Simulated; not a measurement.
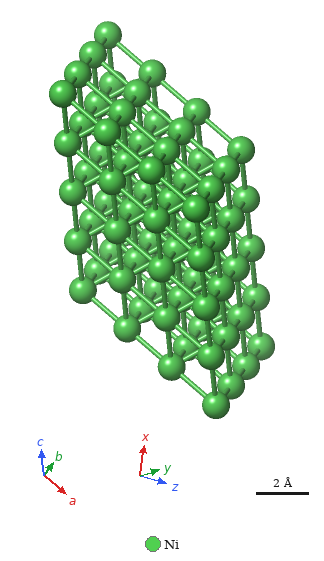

A scan of solid Ni (Im-3m): the cell is strained in shear in the xz plane, with the atoms kept at their fractional coordinates. x, y and z are the Cartesian axes of the input. The picture shows the reference cell. The picture is a ball-and-stick view of the cell of the calculation, repeated 3 × 3 × 4 with one cell outlined, seen slightly off an axis.

Level of theory: DFT PBE, scalar-relativistic, plane waves, PAW. Settings: plane-wave cutoff 420 eV; k-point mesh 30 × 30 × 30; occupations gaussian; smearing width 0.15 eV; collinear spin. Energies (free energies at the smearing named) are counted from the relaxed crystal.

```
Ni
1.0
    -1.40024    1.40024    1.40024
     1.40024   -1.40024    1.40024
     1.40024    1.40024   -1.40024
Ni
1
Direct
  0.00000 0.00000 0.00000
```

### Predict the energy profile (the strain: −0.040, −0.020, 0.000, 0.010, 0.030).

| engineering shear strain | ΔE (meV/atom) |
| --- | --- |
| −0.040 | 8.4 |
| −0.020 | 2.1 |
| 0.000 | 0.0 |
| 0.010 | 0.5 |
| 0.030 | 4.7 |

Of the computed points the lowest is at the strain 0.00, 0.0 meV/atom. The end points stand at 8.4 meV/atom (−0.04) and 4.7 meV/atom (0.03). The curvature at zero strain, (1/V) d²E/dε², is about 150 GPa; it is C₅₅ with clamped ions. The distortion takes the space group from Im-3m to Fmmm. At the strain −0.04 the cell of the drawing goes a 2.425 → 2.458 Å, b 2.425 → 2.393 Å, c 2.425 → 2.458 Å, β 109.5° → 110.5°.

The computed profile:

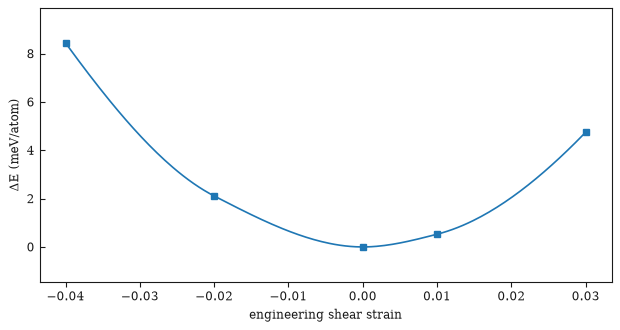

Run times: 5 of the runs behind this (PBE single point) took 14 to 66 s of wall time each (median 60 s), on one thread of AMD EPYC 9R45 (Zen 5). Launch command: `dft run input.yaml --threads 1 --pin off --max-ram 2560MiB --backend cpu --events-out ev --progress --plain --runs-dir out`. The hosts were shared with other jobs. The program was a development build.
